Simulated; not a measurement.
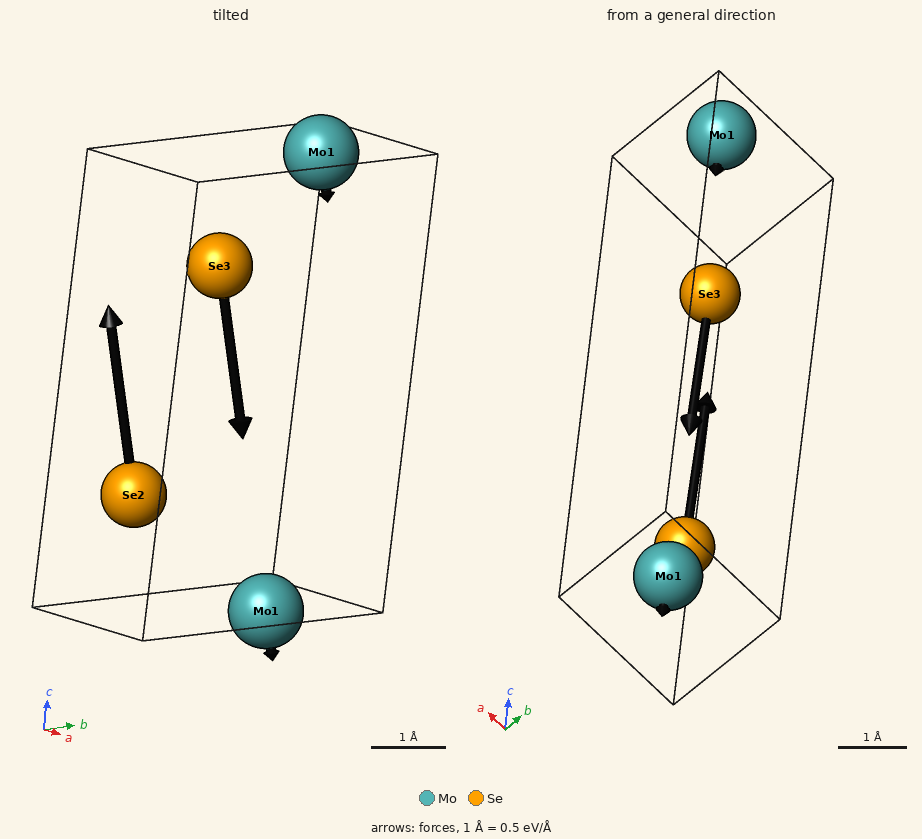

Structure drawing (spheres-only), viewed slightly off an axis and from a general direction. The outline marks the cell (the run's own, in a reduced setting). The arrows are the computed forces on the atoms.

System: MoSe$_{2}$. The calculation: DFT PBE+D3(BJ), scalar-relativistic, plane waves, PAW, with a cutoff energy of 420 eV, k-points about 0.25 Å⁻¹ apart, Gaussian smearing of 0.02 eV, no spin polarisation.

Question: Judging by the arrows, is the geometry relaxed?

Answer: No. The atoms still feel forces of up to about 1.1 eV/Å, far above a usual threshold of 0.01 to 0.03 eV/Å.

The cell started as a structure as deposited in the Crystallography Open Database. Earlier steps of the study may have refined or changed the cell and positions. A calculation with the program used it as input.

Timing: the PBE+D3(BJ) single point behind this (3 atoms in its input) took 12 s (wall time) on one thread of Arm Neoverse V2. The host was shared with other jobs. The program was a development build.
